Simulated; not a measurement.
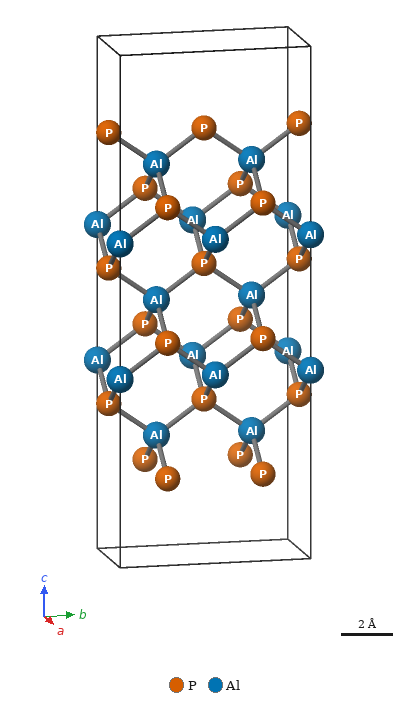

**Figure 1.** The structure (ball-and-stick view of the 1 × 2 repeat of the cell, with the vacuum cut short, seen slightly off an axis).

Single-point calculation of Al₅P₆

Al₅P₆ (slab, 11 atoms in the cell), computed with DFT PBEsol, scalar-relativistic, plane waves, PAW, no spin polarisation.

The structure derives from an entry of the Crystallography Open Database. It belongs to a series of runs on one base structure; here: (1 0 0) slab cut from the bulk. Figures and captions count atoms from 1; the log counts them from 0 in places.

What the program printed:
```
Engine: dft, x86_64-unknown-linux-gnu
Pseudopotentials: kind: paw
Pseudopotential: P, paw, valence charge 5, recommended cutoff 420 eV (normal), P.paw
Pseudopotential: Al, paw, valence charge 3, recommended cutoff 420 eV (normal), Al.paw
Functional definition: PBEsol
  exchange = pbesol_x
  correlation = pbesol_c
Crystal: 11 atoms, lattice volume = 429.058 Å³
Basis set: ecut = 420 eV, 8439 PW (Γ), exchange–correlation on 54×54×384 points (8 copies of the dense FFT grid, shifted against one another)
Bands: 34, of which v1, the nominal top of the filled ones, is band 23 counted from 1 (22 counted from 0)
Symmetry: 4 space group operations
k-points: 16 of 49
Non-local potential: P, projectors of the file, l = 0: 2, l = 1: 2, l = 2: 2
Non-local potential: Al, projectors of the file, l = 0: 2, l = 1: 2, l = 2: 1
PAW form: soft (Blöchl's): semilocal exchange-correlation on the pseudo side does not see the compensation charge
PAW frozen core: P, regenerated for the run's functional, and the local potential with it (the file was generated under x = pbe(κ = 0.804, μ = 0.2195149727645171), c = pbe(β = 0.06672455060314922))
PAW frozen core: Al, regenerated for the run's functional, and the local potential with it (the file was generated under x = pbe(κ = 0.804, μ = 0.2195149727645171), c = pbe(β = 0.06672455060314922))
PAW one-centre angular grid: P, 110 points (default); XC on 64 Gauss nodes
PAW one-centre angular grid: Al, 110 points (default); XC on 64 Gauss nodes
Initial density: superposition of atomic densities (neutral atoms: chi_scale 0, normalization atom), corrected by the library's trained network
Initial wavefunctions: pseudopotential atomic-orbital guess
Functional: x = pbesol(κ = 0.804, μ = 0.12345679012345678), c = pbesol(β = 0.046)
SCF iter   1: F=—  HF=-7064.440004 eV  |F-HF|=—  |Δ(HF+E_count)|=         —  Δρ=4.21e-3  dr2=4.10e-1  ethr=1.77e-3  p=0.000 e·Å  D=8.36e-14 V/Å  ΔV_dip=-0.00 eV  dr2_dipole=2.93e-5  V_vac-E_F(+/−)=6.56/6.56 eV  ⟨swp⟩=9.4  Hψ=3708  notcnv=0  defer=32
efield: sawtooth ramp at fractional position 0.9800 (placed from the atoms, in the widest stretch of the axis that holds none; the zero of the levels goes with the place), width 0.0400; the density the first Hamiltonian is built on has a dipole p = 0.000 e·Å; the dipole correction subtracts the counter field D = 8.36e-14 V/Å, which shifts the + side's vacuum level by -0.00 eV against the − side's; the planar-averaged density in the ramp window peaks in size at 1.0e-5 e/Å³
preconditioner: auto → LDOS  [metal: Δε(μ)=0.035 eV  Ē_g=7.924 eV  σ=0.050 eV  W_gap=0.38  n_scr=52 (ndim 8)  ℏωp=12.0 eV  f_vac=0.402  D(μ)=7.17/eV (n_scr^D=34)  β→1.0]
SCF iter   2: F=—  HF=-7064.391971 eV  |F-HF|=—  |Δ(HF+E_count)|=   4.80e-2  Δρ=2.53e-3  dr2=7.62e-2  ethr=9.12e-4  p=0.000 e·Å  D=4.16e-5 V/Å  ΔV_dip=-0.00 eV  dr2_dipole=1.57e-4  V_vac-E_F(+/−)=6.51/6.51 eV  ⟨swp⟩=2.6  Hψ=845  notcnv=0  defer=60
SCF iter   3: F=—  HF=-7064.389923 eV  |F-HF|=—  |Δ(HF+E_count)|=   2.05e-3  Δρ=1.80e-3  dr2=7.59e-2  ethr=1.69e-4  p=0.000 e·Å  D=4.41e-6 V/Å  ΔV_dip=-0.00 eV  dr2_dipole=1.59e-5  V_vac-E_F(+/−)=6.48/6.48 eV  ⟨swp⟩=3.0  Hψ=852  notcnv=0  defer=81
SCF iter   4: F=—  HF=-7064.385184 eV  |F-HF|=—  |Δ(HF+E_count)|=   4.74e-3  Δρ=5.14e-4  dr2=9.74e-3  ethr=1.69e-4  p=-0.000 e·Å  D=-9.62e-6 V/Å  ΔV_dip=0.00 eV  dr2_dipole=1.02e-6  V_vac-E_F(+/−)=6.48/6.48 eV  ⟨swp⟩=1.0  Hψ=463  notcnv=0  defer=81
SCF iter   5: F=—  HF=-7064.384359 eV  |F-HF|=—  |Δ(HF+E_count)|=   8.25e-4  Δρ=2.30e-4  dr2=8.90e-4  ethr=2.17e-5  p=-0.000 e·Å  D=-4.00e-6 V/Å  ΔV_dip=0.00 eV  dr2_dipole=9.32e-8  V_vac-E_F(+/−)=6.47/6.47 eV  ⟨swp⟩=1.8  Hψ=532  notcnv=0  defer=81
SCF iter   6: F=—  HF=-7064.384283 eV  |F-HF|=—  |Δ(HF+E_count)|=   7.63e-5  Δρ=8.55e-5  dr2=1.49e-4  ethr=1.98e-6  p=-0.000 e·Å  D=-6.74e-6 V/Å  ΔV_dip=0.00 eV  dr2_dipole=7.38e-7  V_vac-E_F(+/−)=6.46/6.46 eV  ⟨swp⟩=2.4  Hψ=755  notcnv=0  defer=81
SCF iter   7: F=—  HF=-7064.384278 eV  |F-HF|=—  |Δ(HF+E_count)|=   4.18e-6  Δρ=2.59e-5  dr2=6.22e-6  ethr=3.31e-7  p=0.000 e·Å  D=4.45e-6 V/Å  ΔV_dip=-0.00 eV  dr2_dipole=7.62e-7  V_vac-E_F(+/−)=6.45/6.46 eV  ⟨swp⟩=2.6  Hψ=767  notcnv=0  defer=81
SCF iter   8: F=—  HF=-7064.384218 eV  |F-HF|=—  |Δ(HF+E_count)|=   6.03e-5  Δρ=1.08e-5  dr2=1.55e-6  ethr=1.38e-8  p=-0.000 e·Å  D=-2.94e-6 V/Å  ΔV_dip=0.00 eV  dr2_dipole=2.04e-7  V_vac-E_F(+/−)=6.45/6.45 eV  ⟨swp⟩=2.4  Hψ=960  notcnv=0  defer=81
SCF iter   9: F=—  HF=-7064.384218 eV  |F-HF|=—  |Δ(HF+E_count)|=   3.59e-8  Δρ=4.09e-6  dr2=1.96e-7  ethr=3.45e-9  p=-0.000 e·Å  D=-4.42e-7 V/Å  ΔV_dip=0.00 eV  dr2_dipole=1.67e-9  V_vac-E_F(+/−)=6.45/6.45 eV  ⟨swp⟩=2.4  Hψ=762  notcnv=0  defer=81
SCF iter  10: F=-7064.384218 eV  HF=-7064.384218 eV  |F-HF|=9.39e-9  |Δ(HF+E_count)|=   3.72e-8  Δρ=1.73e-6  dr2=3.90e-8  ethr=2.22e-10  p=-0.000 e·Å  D=-3.18e-7 V/Å  ΔV_dip=0.00 eV  dr2_dipole=1.07e-9  V_vac-E_F(+/−)=6.45/6.45 eV  ⟨swp⟩=21.1  Hψ=5583  notcnv=0
SCF 1 converged in 10 iterations: F = -7064.384218 eV  dr2 = 3.90e-8
  greatest PAW one-centre occupation: 0.815 electrons in one spin orbital (limit 2), on the P atom at site 0 (counted from 0), in its partial waves of l = 0
```

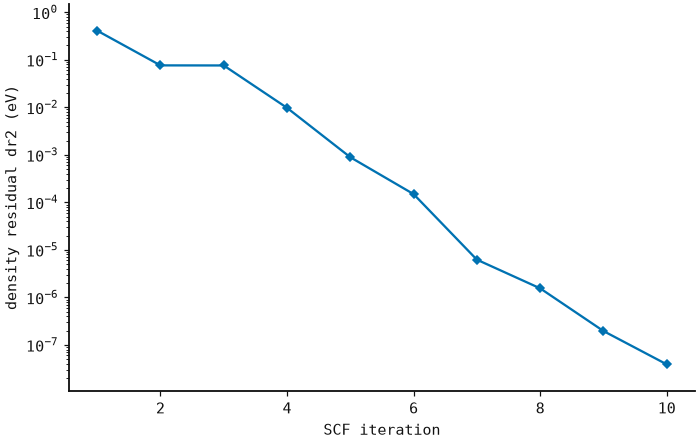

**Figure 2.** Convergence of the self-consistent field: density residual dr2 against the SCF iteration. The residual falls at every step.

```
WARN: The output density's exchange-correlation potential varies sharply where the density is thin. Do not read a vacuum level from v_tot or v_xc, or from such a field of the output density. On a cell that repeats whose density bears no net charge and no dipole along the vacuum's axis use v_es (v_loc + v_h of the components); under efield.dipole_correction with no amplitude use v_es + v_field, which holds any external_charges[].barrier, or the levels of the report's work_function block, which leave it out; under a non-zero efield.amplitude the vacuum is tilted and has no level; on a cell that repeats and bears such a dipole with no correction it is tilted too, and efield.dipole_correction with no amplitude gives each side of its ramp a level where efield: is served; in a cell that repeats whose density bears a net charge (total_charge, or a fill off its count) it is curved and has none; of a slab under crystal.periodic whose density bears no net charge use v_es, which has a level on each side, short of where the two are joined; of another it falls or rises all the way out and has none; of a slab beside external_charges read slab_vacuum_level instead, which it has where they leave it neutral. The grid or the basis barely resolves most such structure, and the values can differ between equally converged runs; as a rule a tighter scf.convergence.dr2_threshold does not remove it. Where the density itself ripples (under the LDA too) a higher basis.ecutwfc lessens it. The files hold the spikes' plane waves up to the density's cutoff. Files: v_tot_of_output_density and the like, and their columns of v_z.tsv (output.write_potential); v_xc_of_output_density and the like, and their columns of v_comp_z.tsv (output.write_potential_components). Measured: with its Gaussian average of σ = 0.25 Å subtracted twice, the exchange-correlation potential is over 0.1 eV at 11 of the grid points where the equally averaged density (valence and model cores) is under 1e-3 e/Å³, and 0.389 eV at the most among them, at an averaged density of 3.7e-9 e/Å³. See output.write_potential in the manual, Limitations
SCF converged after 10 iterations
Free energy (F): -7064.384218 eV
Harris-Foulkes:  -7064.384218 eV  (|F-HF|=9.39e-9)
Internal energy: -7064.371294 eV  (E = F + TS)
E sigma→0 (E₀):  -7064.377756 eV
Entropy (-TS):   -0.012924 eV (-1.175 meV/atom)
Fermi energy:    -0.452561 eV
Dipole field:    D = 0.000030 V/Å  (p = 0.000070 e·Å, saw-weighted, corrected)
Work function:   Φ+ = 6.4523 eV   Φ− = 6.4532 eV
Levels:          The Fermi level and band energies are counted from a zero that moves with the ramp; work functions are not
--- Per-component energies (eV) ---
  E_band       = -213.383200
  E_kinetic    = 528.221237
  E_local      = -12983.723006  (includes V_loc(G=0)·N_el)
  E_nonlocal   = 258.326536
  E_hartree    = 6275.059790
  E_xc         = -556.729418
  E_vxc        = -501.562932  (∫ρ·V_xc dr)
  E_paw        = -5599.323510  (= ΣΔE_a)
  E_vpaw       = -64.756761  (= ΣTr[D̂ρ^β])
  E_aug_tail   = 0.000007  (compensation charges beyond the density's cutoff)
  E_efield     = 0.000000  (sawtooth field / dipole correction)
  E_vefield    = 0.000000  (∫n·V_field dr)
  E_ewald      = 5013.424798
  E_core_change = 0.372272  (= ΣΔE_core)
  E_smearing   = -0.012924  (= −TS)
  E_closure    = 0.000000  (closes the sum)
  Σ components = -7064.384218   (vs F -7064.384218, Δ=0.00e0)
--- Forces (eV/Å), atoms counted from 1 ---
  atom   1  P      0.00000000     0.00000000     0.29206674
  atom   2  Al     0.00000000     0.00000000    -0.37633330
  atom   3  P      0.00000000     0.00000000     0.21867109
  atom   4  Al     0.00000000     0.00000000    -0.17675391
  atom   5  P      0.00000000     0.00000000     0.03634205
  atom   6  Al     0.00000000     0.00000000    -0.00000300
  atom   7  P      0.00000000     0.00000000    -0.03633575
  atom   8  Al     0.00000000     0.00000000     0.17675024
  atom   9  P      0.00000000     0.00000000    -0.21866547
  atom  10  Al     0.00000000     0.00000000     0.37633468
  atom  11  P      0.00000000     0.00000000    -0.29206878
  max |Σ_I F_I| component: 4.59e-6 eV/Å
--- Stress (GPa, compression-positive) ---
       -0.874604       0.000000       0.000000
        0.000000      -0.874582       0.000000
        0.000000       0.000000      -0.300308
  P = ⅓ Tr σ = -0.6832 GPa (-6.832 kbar)
--- Band table (eV; the first three rows and the last of 16) ---
  k-point 0: bands = ["-11.9748", "-11.5435", "-10.9898", "-10.3533", "-9.4647", "-9.3441", "-5.4489", "-4.3758", "-3.1704", "-2.5980", "-2.5980", "-2.1814", "-2.1814", "-1.9535", "-1.6635", "-1.6635", "-1.0976", "-1.0976", "-0.7687", "-0.5074", "-0.5074", "-0.3808", "0.6691", "0.6691", "1.1176", "1.7029", "2.1189", "2.2950", "2.9979", "3.0140", "3.0757", "3.6501", "3.8646", "3.8721"]
  k-point 1: bands = ["-11.8282", "-11.4074", "-10.8728", "-10.2724", "-9.4106", "-9.3020", "-5.4211", "-4.5714", "-3.6882", "-3.2162", "-2.7797", "-2.5557", "-2.4780", "-2.0751", "-1.9238", "-1.6948", "-1.5821", "-1.0617", "-1.0152", "-0.5532", "-0.5139", "-0.4347", "0.2334", "0.7237", "1.5417", "2.2027", "2.8730", "2.9536", "3.2920", "3.3700", "3.6173", "4.0238", "4.2311", "4.4181"]
  k-point 2: bands = ["-11.4115", "-11.0325", "-10.5765", "-10.1296", "-9.3853", "-9.1653", "-5.5414", "-5.2720", "-4.6956", "-4.1481", "-3.5455", "-3.4251", "-2.6350", "-2.1418", "-1.9808", "-1.7900", "-1.4272", "-1.3892", "-1.0325", "-0.7541", "-0.6262", "-0.5633", "-0.2748", "0.8429", "2.0927", "2.6385", "2.8971", "3.0003", "3.5295", "4.3433", "4.5117", "4.5779", "4.6911", "4.8271"]
  k-point 15: bands = ["-9.9504", "-9.8345", "-9.7228", "-9.7155", "-8.7214", "-8.7212", "-5.7705", "-5.5924", "-5.5290", "-5.1646", "-5.1313", "-3.7442", "-3.7385", "-3.1365", "-3.1287", "-2.8914", "-2.8667", "-2.6524", "-2.4767", "-2.4766", "-1.0914", "-1.0855", "-0.9724", "-0.9024", "1.6055", "1.6829", "2.3556", "2.5057", "2.9152", "3.2202", "3.5497", "3.9067", "4.2038", "4.7935"]
```

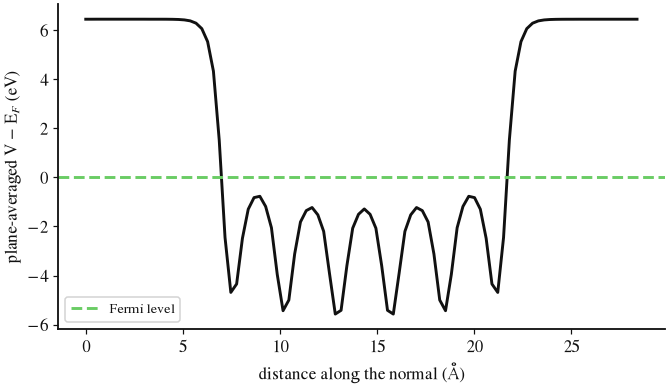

**Figure 3.** Plane average of the electrostatic potential energy of an electron across the cell, from the Fermi level. The vacuum level lies 6.45 eV above the Fermi level.

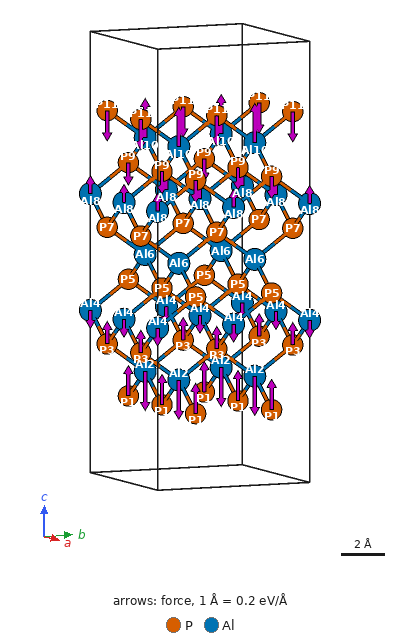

**Figure 4.** Forces on the atoms as pink arrows (ball-and-stick view of the 2 × 2 repeat of the cell, with the vacuum cut short, seen slightly off an axis; atoms are numbered from 1 in the order of the input). The largest act on Al2, Al10 (0.38 eV/Å); P1, P11 (0.29 eV/Å); P3, P9 (0.22 eV/Å); Al4, Al8 (0.18 eV/Å). The geometry is not a stationary point of this energy.

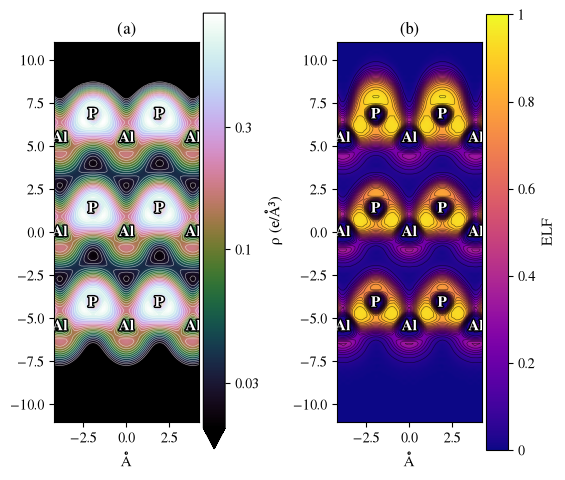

**Figure 5.** (a) valence charge density (pseudo); (b) electron localisation function on the (100) plane of the calculation cell, a cut from vacuum to vacuum. Al–P (2.37 Å): ρ at the midpoint is about 0.5 e/Å³; the ELF peaks at about 0.95 between the atoms, as expected for localised, shared-pair bonding. The density dies away to nearly zero in the vacuum. In a PAW calculation such maps are meaningful between the atoms, not at the nuclei.

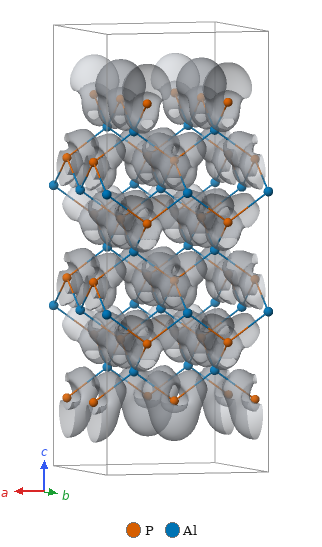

**Figure 6.** Isosurface of the electron localisation function at 0.75 (grey), seen at an oblique angle. Core shells and regions of very low density are left out. Sticks mark near contacts. Counts are for one cell; the picture repeats the cell along the surface. Profiles from the grid: Al–P (2.37 Å): the ELF peaks at about 0.95 between the atoms, which marks a covalent bond.

The run was set up as follows.

The input:
```yaml
crystal:
  lattice:
    - [3.8681183841, 0.0, 0.0]
    - [0.0, 3.8681183841, 0.0]
    - [0.0, 0.0, 28.675863699]
  atoms:
    - { symbol: P, position: [0.0, 0.5, 0.2615439967] }
    - { symbol: Al, position: [0.5, 0.5, 0.3092351973] }
    - { symbol: P, position: [0.5, 0.0, 0.356926398] }
    - { symbol: Al, position: [0.0, 0.0, 0.4046175987] }
    - { symbol: P, position: [0.0, 0.5, 0.4523087993] }
    - { symbol: Al, position: [0.5, 0.5, 0.5] }
    - { symbol: P, position: [0.5, 0.0, 0.5476912007] }
    - { symbol: Al, position: [0.0, 0.0, 0.5953824013] }
    - { symbol: P, position: [0.0, 0.5, 0.643073602] }
    - { symbol: Al, position: [0.5, 0.5, 0.6907648027] }
    - { symbol: P, position: [0.5, 0.0, 0.7384560033] }
basis:
  ecutwfc: 420
kpoints:
  mp_grid: { grid: [7, 7, 1] }
hamiltonian:
  xc: pbesol
scf:
  occupations: { method: gaussian, width: 0.05 }
output:
  forces: true
  stress: true
  eigenvalues: true
  write_density: true
  write_potential: true
  elf: true
  volumetric_format: npy
efield:
  axis: 3
  dipole_correction: true
  ramp_width: 0.04
```

Run as:
```bash
dft run input.yaml --threads 1 --pin off --max-ram 2560MiB --backend cpu --events-out ev --progress --plain --runs-dir out
```

Key numbers:

- outcome: converged
- electrons treated: 45
- free energy: −7064.3842 eV
- work function, top face: 6.45 eV
- work function, bottom face: 6.45 eV
- Fermi energy: −0.453 eV
- gap on the k-point mesh: none (metallic)
- work function (upper face): 6.45 eV
- largest force (length of the vector): 0.376 eV/Å
- hardware: 1 thread of Intel Xeon (Sapphire Rapids), 32 GiB of memory available, shared host
- wall time: 24 s
- peak memory: 0.63 GiB

The program warns: the exchange-correlation potential is rough where the density is thin.
